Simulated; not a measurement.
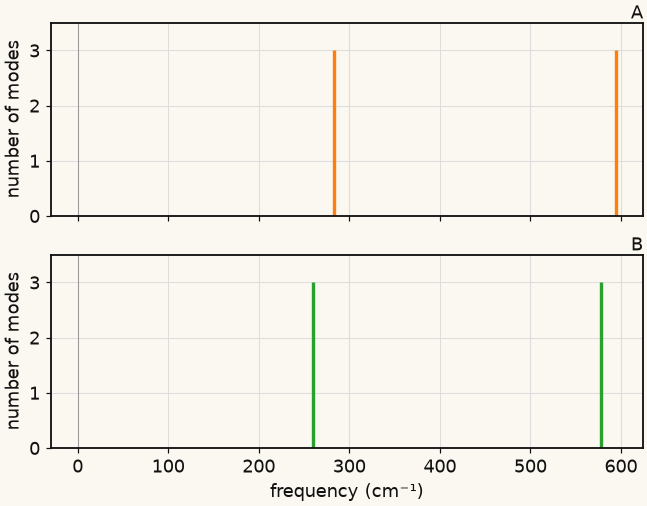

The figure compares two calculations of the zone-centre optical phonon frequencies (the three acoustic modes are left out). The first is for ZrO₂, space group Fm-3m (No. 225).

Starting cell:
```
Zr O
1.0
     0.00000    2.52798    2.52798
     2.52798    0.00000    2.52798
     2.52798    2.52798    0.00000
Zr O
1 2
Direct
  0.00000 0.00000 0.00000
  0.25000 0.25000 0.25000
  0.75000 0.75000 0.75000
```

Computed with an electronic-structure code: harmonic phonon frequencies at the zone centre with atoms at rest in the given cell, without the long-range term of polar modes, the three translations left out, imaginary frequencies are negative; plane waves with PAW datasets, Γ-centred k mesh. Level: PBE, no spin polarisation.

| setting | value |
| --- | --- |
| wave cutoff | 420 eV |
| k mesh | 8×8×8 |
| occupations | fixed |
| pressure | 9 GPa |
| phonon method | linear response |

In the second, the level changes from PBE to PBEsol, and the cell is that level's own (10.47 against 10.77 Å³/atom).

### Which of A and B is the second calculation, and what did the change do?

A. The highest mode rises from 578.4 to 594.5 cm⁻¹ (+2.8 %) and the lowest optical mode rises from 259.4 to 282.6 cm⁻¹ (+8.9 %).

Wall-clock times: PBEsol phonon run, 41 s; PBE phonon run, 41 s. They ran on one thread of Arm Neoverse N1. Launch command: `dft run input.yaml --threads 1 --pin off --max-ram 1228MiB --backend cpu --events-out ev --progress --plain --runs-dir out`. Each time covers all that its run computed. The hosts were shared, so the times are rough. The program was a development build.
